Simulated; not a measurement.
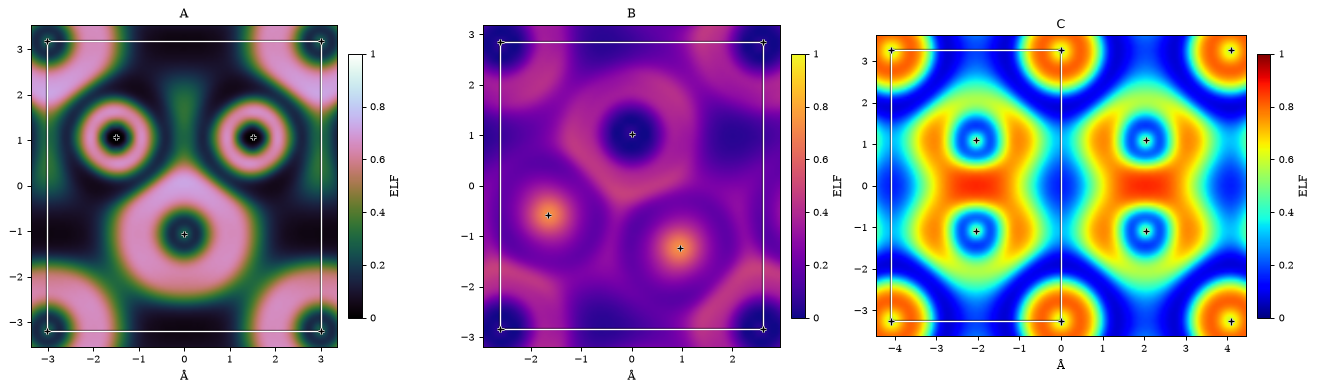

The electron localisation function of 3 systems, each on a plane through atoms (crosses mark nuclei in the plane).

Method: Kohn-Sham DFT of a periodic cell, LDA, built-in PAW.

System 1: YbSi2, the (110) plane of the conventional cell. Space group P6/mmm; computed pressure about 8 GPa in this cell; no Hubbard U on the f states and no spin–orbit coupling; the program warned that a starting moment wasn't kept; spin-polarised, but the moments vanished.

```
Yb Si
1.0
     3.77100    0.00000    0.00000
    -1.88550    3.26578    0.00000
     0.00000    0.00000    4.09800
Yb Si
1 2
Direct
  0.00000 0.00000 0.00000
  0.66667 0.33333 0.50000
  0.33333 0.66667 0.50000
```

System 2: TiAs, the (110) plane of the conventional cell. Space group P6₃/mmc; a cell that goes back to a database of computed crystals (as listed there, or changed since), not necessarily the ambient phase; computed pressure about −7 GPa in this cell.

System 3: NiGe, the (010) plane of the conventional cell. Space group Pnma; the program warned that a starting moment wasn't kept; spin-polarised, but the moments vanished.

```
Ge Ni
1.0
     5.19728    0.00000    0.00000
     0.00000    3.44993    0.00000
     0.00000    0.00000    5.68390
Ge Ni
4 4
Direct
  0.30986 0.75000 0.90952
  0.69014 0.25000 0.09048
  0.19014 0.25000 0.40952
  0.80986 0.75000 0.59048
  0.49285 0.75000 0.30899
  0.50715 0.25000 0.69101
  0.00715 0.25000 0.80899
  0.99285 0.75000 0.19101
```

> Which map belongs to which system?

Panel A is system 2, TiAs: the plane holds As and Ti. Ti–As (2.60 Å): the ELF is about 0.45 at the midpoint. Panel B is system 3, NiGe: the plane holds Ge and Ni. Ni–Ge (2.30 Å): the ELF is about 0.40 at the midpoint. Panel C is system 1, YbSi2: the plane holds Yb and Si. Si–Si (2.18 Å): the ELF peaks at about 0.85 between the atoms.

Wall time of the runs: LDA single point (2 runs, 3 to 4 atoms), 3.2 to 6.4 s each on 2 threads; LDA cell relaxation (8 atoms), 2.8 min on 4 threads. They ran on Arm Neoverse V1. Launch command of the longest: `dft run input.yaml --threads 4 --pin off --max-ram 11264MiB --backend cpu --events-out ev --progress --plain --runs-dir out`. Each time covers all that its run computed. The hosts were shared, so the times are rough. The program was a development build.
